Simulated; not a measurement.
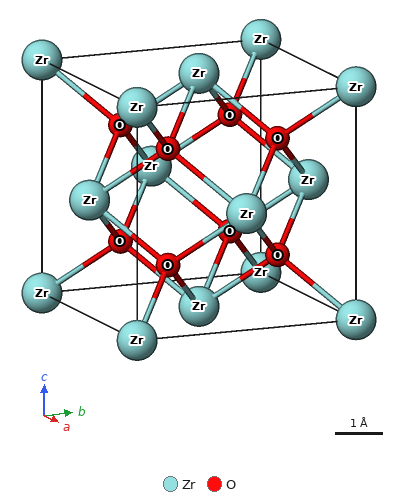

Normal modes of solid ZrO2 relaxed at −1 GPa, space group Fm-3m (No. 225), at the zone centre. Style: ball-and-stick. Shown: the conventional cell (4 times the calculation's cell), slightly off an axis. Lengths and directions refer to the drawn axes.

These are results of an electronic-structure code, DFT PBE, scalar-relativistic, plane waves, PAW, not measurements. Set-up: plane-wave cutoff 420 eV; k-point mesh 8 × 8 × 8; occupations fixed; target pressure -1 GPa; no spin polarisation.

Frequencies are those without the non-analytic (LO–TO) term.

### Which optical modes does it have, at what frequencies, and is it stable there?

The calculation's cell holds 3 atoms, so there are 6 optical modes, in 2 levels. The optical modes span T₁u + T₂g. No level is unstable.

```csv
level,symmetry,frequency (cm⁻¹),activity
1,T₁u,215,infrared-active
2,T₂g,545,Raman-active
```

The displacement patterns (one member of each degenerate set):

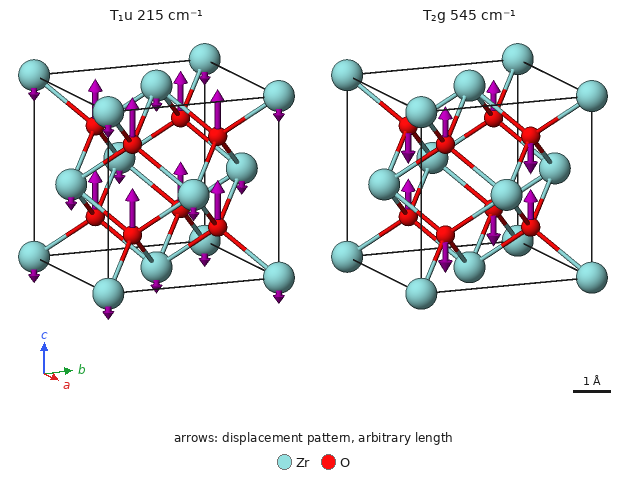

Cost: the PBE phonon run behind this took 13 s on one thread of Intel Xeon 6975P-C (Granite Rapids), with a peak memory of 0.56 GiB. The command was `dft run input.yaml --threads 1 --pin off --max-ram 3072MiB --backend cpu --events-out ev --progress --plain --runs-dir out`. The host was shared, so the time is rough. The program was a development build.
